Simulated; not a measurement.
System: KVF₃, space group Pm-3m (No. 221).

The given structure:
```xyz
5
Lattice="4.1310 0.0000 0.0000 0.0000 4.1310 0.0000 0.0000 0.0000 4.1310" Properties=species:S:1:pos:R:3 pbc="T T T"
K     0.0000    0.0000    0.0000
V     2.0655    2.0655    2.0655
F     2.0655    2.0655    0.0000
F     0.0000    2.0655    2.0655
F     2.0655    0.0000    2.0655
```

Input of one of the runs behind the figure:
```
crystal:
  lattice:
    - [4.131, 0.0, 0.0]
    - [0.0, 4.131, 0.0]
    - [0.0, 0.0, 4.131]
  atoms:
    - { symbol: K, position: [0.0, 0.0, 0.0] }
    - { symbol: V, position: [0.5, 0.5, 0.5], spin: 2.0 }
    - { symbol: F, position: [0.5, 0.5, 0.0] }
    - { symbol: F, position: [0.0, 0.5, 0.5] }
    - { symbol: F, position: [0.5, 0.0, 0.5] }
basis:
  ecutwfc: 420
kpoints:
  mp_grid: { grid: [8, 8, 8] }
hamiltonian:
  xc: pbe
scf:
  occupations: { method: gaussian, width: 0.02 }
output:
  forces: true
  stress: true
  eigenvalues: true
  populations: true
magnetization:
  spin_polarized: true
relax:
  adjacent_minimum: "off"
  f_tol: 0.01
  max_steps: 60
  cell: { stress_tol: 0.05 }
```

Command:
```bash
dft run input.yaml --threads 1 --pin off --max-ram 2560MiB --backend cpu --events-out ev --progress --plain --runs-dir out
```

Method: several magnetic starts of one crystal ranked with cell and atoms relaxed in each order, signs over the magnetic atoms (u up, d down), a propagation vector with a half doubling the cell with reversed moments; plane-wave DFT of a periodic cell. Level: PBE.

cell charge 0 e; exact exchange fraction 0; potentials PAW default; wave cutoff 420 eV; k mesh 8x8x8; k shift none; occupation rule Gaussian; occupation width 0.02 eV.

The k mesh is that of the cell as given; doubled cells use half as many points along the doubled vectors; key: 1 = non-magnetic; 2 = ferromagnetic; 3 = antiferromagnetic doubled q=(1/2 1/2 1/2).

Predict the energy above the lowest of each magnetic start.

Among these starts the lowest is no. 3; the next, no. 2, is 13 meV/atom higher. In rising order: no. 3 (0), no. 2 (13), no. 1 (320), in meV/atom. The largest site moment, in μB, is 0.000 for no. 1, 2.235 for no. 2 and 2.202 for no. 3. The final order is non-magnetic for no. 1, ferromagnetic for no. 2 and antiferromagnetic for no. 3.

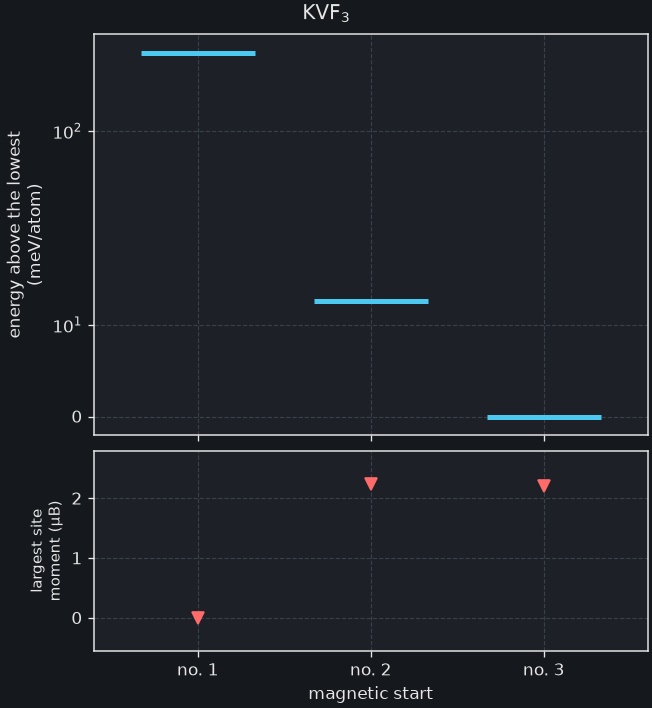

The energy axis is linear near zero and logarithmic beyond.

Cost: 3 timed runs behind this (PBE cell relaxation; inputs of 5 to 10 atoms) took 14 to 47 s of wall time each, on one thread of Intel Xeon 6975P-C (Granite Rapids). The hosts were shared, and the program was a development build.
